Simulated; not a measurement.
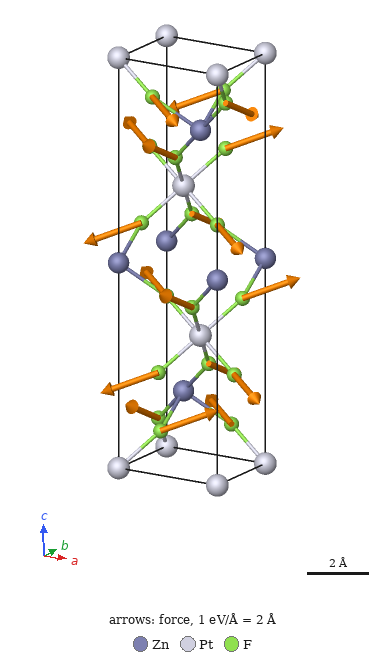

Starting geometry of solid ZnPtF6 (set up in R-3) (coarse preliminary run) with the computed forces as orange arrows. A ball-and-stick model of the conventional cell (3 times the calculation's cell), seen slightly off an axis. Lengths and directions refer to the drawn axes.

The calculation used DFT PBEsol, scalar-relativistic, plane waves, PAW. Set-up: plane-wave cutoff 420 eV; k-point mesh 6 × 6 × 6; occupations gaussian; smearing width 0.1 eV; no spin polarisation; cell and atoms relaxed; force threshold 0.05 eV/Å; at most 80 steps.

Is this structure relaxed? If not, where do the atoms go?

Answer. It isn't relaxed: the largest force vector, on F atoms, is 1.03 eV/Å. The final displacements follow the starting forces only in part (cosine between the two patterns 0.66). The largest moves relative to the cell, 0.17 Å, are those of F atoms. Pt and Zn stay in place. The volume changes by +0.8 %, with a = b 4.980 → 5.012 Å (+0.6 %), c 13.820 → 13.750 Å (−0.5 %). Some distances before and after: F–Zn 1.957 → 2.022 Å, F–Pt 1.892 → 1.946 Å. Bond angles that change, for instance: Zn–F–Pt 146.3° → 136.9°, F–Pt–F 94.5° → 90.3°, F–Pt–F 85.5° → 89.7°. The space group stays R-3 (No. 148). The energy falls by 51.7 meV per atom in 4 accepted moves (5 points after the start). The largest force component goes from 0.94 to 0.005 eV/Å. Pressure: 11.95 GPa at the start and −0.08 GPa at the end. The SCF was repeated once at an unchanged geometry on a basis and grid sized afresh for the cell, which shifted the energy by 0.6 meV per atom at most.

The PBEsol cell relaxation behind this (8 atoms in its input) needed 38 s of wall time on 2 threads of Arm Neoverse V1, with a peak memory of 0.49 GiB. Launch command: `dft run input.yaml --threads 2 --pin off --max-ram 5120MiB --backend cpu --events-out ev --progress --plain --runs-dir out`. The host was shared with other jobs. The program was a development build.
